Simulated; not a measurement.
The coordinates of a crystal:

```cif
data_structure
_symmetry_space_group_name_H-M 'P 1'
_symmetry_Int_Tables_number 1
_cell_length_a 3.7123
_cell_length_b 3.7123
_cell_length_c 5.2500
_cell_angle_alpha 90.000
_cell_angle_beta 90.000
_cell_angle_gamma 90.000
_cell_volume 72.35
loop_
_atom_site_label
_atom_site_type_symbol
_atom_site_fract_x
_atom_site_fract_y
_atom_site_fract_z
_atom_site_occupancy
Zr1 Zr 0.50000 0.50000 0.07143 1
S1 S 0.50000 0.50000 0.50000 1
Zr2 Zr 0.00000 0.00000 0.57143 1
S2 S 0.00000 0.00000 0.00000 1
```

Describe what this structure looks like.

Answer. Its composition is ZrS. The lattice is body-centred tetragonal and the space group I4mm (No. 107). One cell contains 2 Zr, 2 S, 4 atoms in all. Counting atoms within bonding range gives coordination numbers of Zr 5 and S 5. Some metal-metal contacts may not be counted.

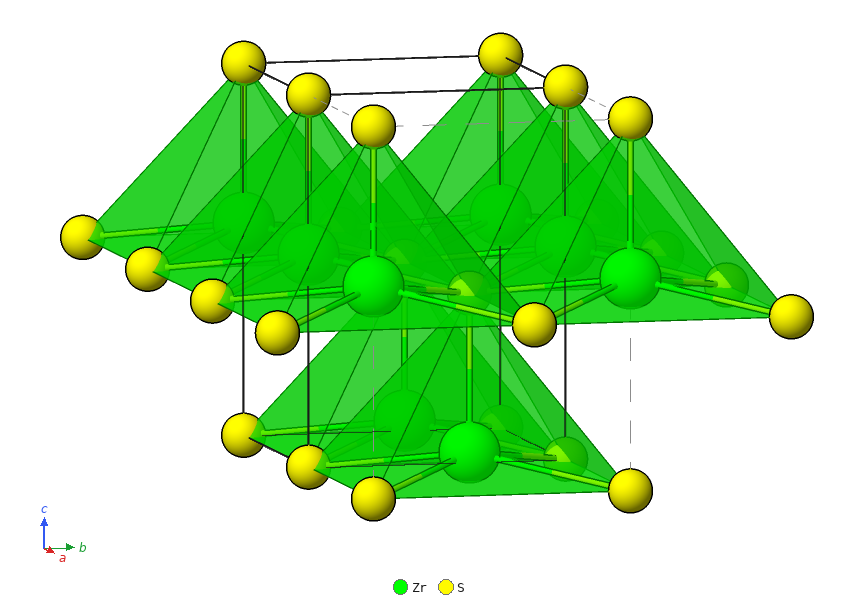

We look at a polyhedral model of the crystal slightly off an axis. The solid frame is a single conventional unit cell within a 2×1×1 block. A few atoms beyond the faces are included.

The starting point was a structure as deposited in the Crystallography Open Database. The cell was then strained or its atoms displaced on purpose. An electronic-structure calculation with the program was run on it.

At this level of theory the cell isn't at rest (compressed, at 7 GPa and forces up to 3.7 eV/Å), so its distances can differ from those at equilibrium, the more so the softer the solid.

The r2SCAN single point behind this (2 atoms in its input) took 36 s of wall time on one thread (processor not recorded). The program was a development build.
